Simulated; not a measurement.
A periodic structure is given below.

```cif
data_structure
_symmetry_space_group_name_H-M 'F -4 3 m'
_symmetry_Int_Tables_number 216
_cell_length_a 6.8627
_cell_length_b 6.8627
_cell_length_c 6.8627
_cell_angle_alpha 90.000
_cell_angle_beta 90.000
_cell_angle_gamma 90.000
_cell_volume 323.20
loop_
_atom_site_label
_atom_site_type_symbol
_atom_site_symmetry_multiplicity
_atom_site_Wyckoff_symbol
_atom_site_fract_x
_atom_site_fract_y
_atom_site_fract_z
_atom_site_occupancy
Rb1 Rb 4 a 0.00000 0.00000 0.00000 1
B1 B 4 b 0.50000 0.00000 0.00000 1
H1 H 16 e 0.10310 0.89690 0.60310 1
```

Question: What does this file describe?

Answer: The formula is RbBH4. Its lattice is face-centred cubic, its space group F-43m (No. 216). One cell contains 4 Rb, 4 B, 16 H, 24 atoms in all. Each Rb is bonded to twelve H at 2.90 Å. B is surrounded by four H in a tetrahedral arrangement at 1.23 Å. Each H atom is coordinated by three Rb and one B in a distorted tetrahedral arrangement (2.90 Å to Rb, 1.23 Å to B). The bonds build a three-dimensional framework.

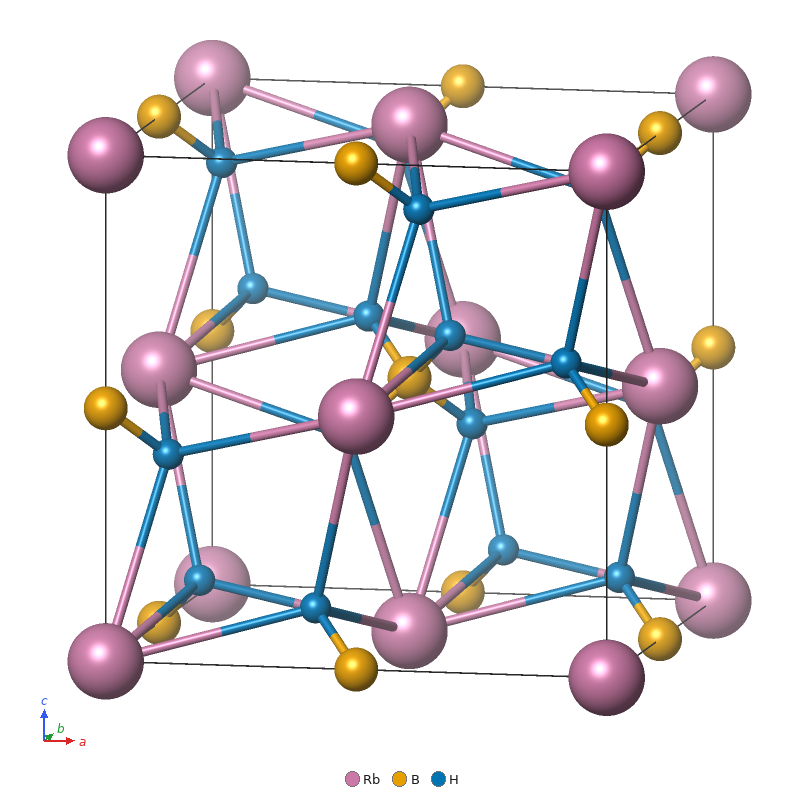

Structure drawing (ball-and-stick), viewed slightly off an axis. The conventional unit cell is drawn as a box. Colours: rubidium pink, boron orange, hydrogen blue.

Origin of the cell: a structure listed in the Materials Project. Earlier steps of the study may have refined or changed the cell and positions. It was run through an electronic-structure code as a DFT input.

The r2SCAN+rVV10 single point behind this (6 atoms in its input) took 8 s of wall time on 2 threads of Arm Neoverse V1, with a peak memory of 0.62 GiB. The command was `dft run input.yaml --threads 2 --pin off --max-ram 2211MiB --backend cpu --events-out ev --progress --plain --runs-dir out`. The host was shared, so the time is rough. The program was a development build.
